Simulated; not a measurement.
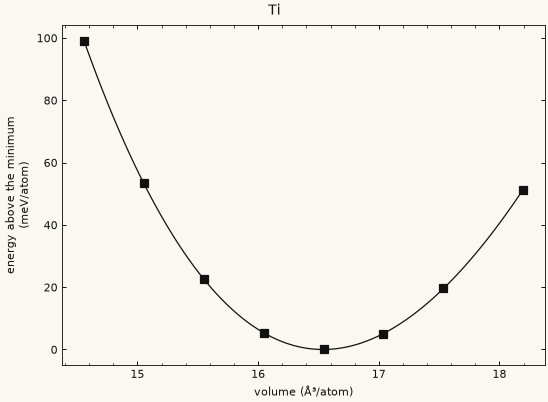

The picture above shows the energy above the minimum against volume for Ti, space group Im-3m (No. 229).

Starting cell:
```cif
data_structure
_symmetry_space_group_name_H-M 'P 1'
_symmetry_Int_Tables_number 1
_cell_length_a 2.7801
_cell_length_b 2.7801
_cell_length_c 2.7801
_cell_angle_alpha 109.471
_cell_angle_beta 109.471
_cell_angle_gamma 109.471
_cell_volume 16.54
loop_
_atom_site_label
_atom_site_type_symbol
_atom_site_fract_x
_atom_site_fract_y
_atom_site_fract_z
_atom_site_occupancy
Ti1 Ti 0.00000 0.00000 0.00000 1
```

How it was computed, with an electronic-structure code: third-order Birch-Murnaghan fit to density functional energies at scaled volumes of the given relaxed cell, shape and atoms relaxed at each volume (as far as symmetry leaves them free); energies count from the fitted minimum; plane waves with PAW datasets, Γ-centred k mesh. Level: PBEsol, no spin polarisation.

- wave cutoff: 420 eV
- k mesh: 18×18×18
- occupations: Gaussian
- smearing width: 0.1 eV

> How stiff is the solid, and where is its volume at rest?

A third-order Birch–Murnaghan fit gives V0 = 16.54 Å³/atom, B0 = 113 GPa and B′ = 3.1.

> Is there a gap?

No, the levels on the k mesh show a metal at every point.

The computed values:

```json
{"volume (Å³/atom)": "14.557", "energy above the minimum (meV/atom)": "99.1"}
{"volume (Å³/atom)": "15.053", "energy above the minimum (meV/atom)": "53.3"}
{"volume (Å³/atom)": "15.549", "energy above the minimum (meV/atom)": "22.6"}
{"volume (Å³/atom)": "16.045", "energy above the minimum (meV/atom)": "5.4"}
{"volume (Å³/atom)": "16.542", "energy above the minimum (meV/atom)": "0.0"}
{"volume (Å³/atom)": "17.038", "energy above the minimum (meV/atom)": "5.1"}
{"volume (Å³/atom)": "17.534", "energy above the minimum (meV/atom)": "19.6"}
{"volume (Å³/atom)": "18.196", "energy above the minimum (meV/atom)": "51.3"}
```

Wall times, where recorded: PBEsol single point (7 runs), 0.76 to 0.85 s each on one thread of AMD EPYC 9R45 (Zen 5); PBEsol cell relaxation, 13 s on one thread of Arm Neoverse V1. Launch command of the longest: `dft run input.yaml --threads 1 --pin off --max-ram 4096MiB --backend cpu --events-out ev --progress --plain --runs-dir out`. Each time covers all that its run computed. The hosts were shared, so the times are rough. The program was a development build.
